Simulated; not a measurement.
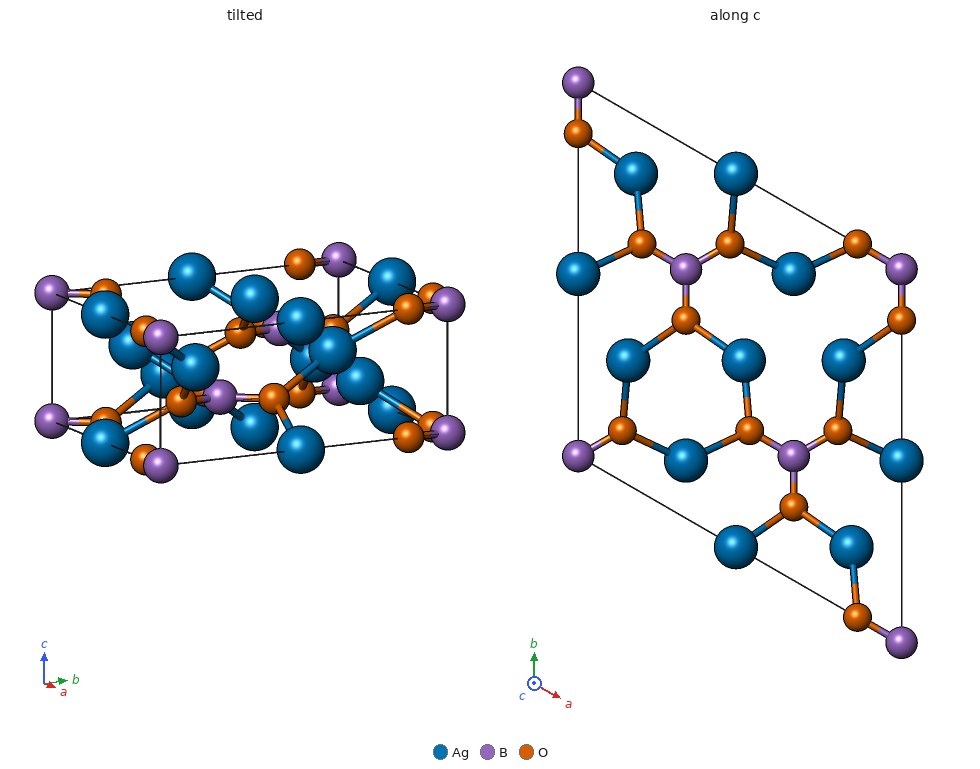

Drawn in the ball-and-stick manner and seen slightly off an axis and along the c axis. The conventional unit cell is drawn as a box.

Treated as bonds: Ag–O up to 2.74 Å, B–O up to 1.74 Å (cut-off distances).

> What is the chemical formula?

Ag$_{3}$BO$_{3}$. The cell holds 9 Ag, 3 B, 9 O, counting shared atoms by their share.

> To which lattice type does it belong?

Rhombohedral (trigonal R) lattice; the crystal system is trigonal.

> Describe the environment of the Ag atoms.

Each Ag has two O in a bent arrangement. Not all metal-metal contacts are counted.

> What is the coordination of B?

Each B has three O in a trigonal planar arrangement.

> Describe the bonded network.

The bonds build a three-dimensional framework.

The structure was taken from a structure as deposited in the Crystallography Open Database. This is the structure after a relaxation with the program, DFT, r2SCAN, plane waves, PAW.

The r2SCAN relaxation behind this (7 atoms in its input) took 2 min on 2 threads of AMD EPYC 7R13 (Zen 3), with a peak memory of 1 GiB. The host was shared with other jobs. The program was a development build.
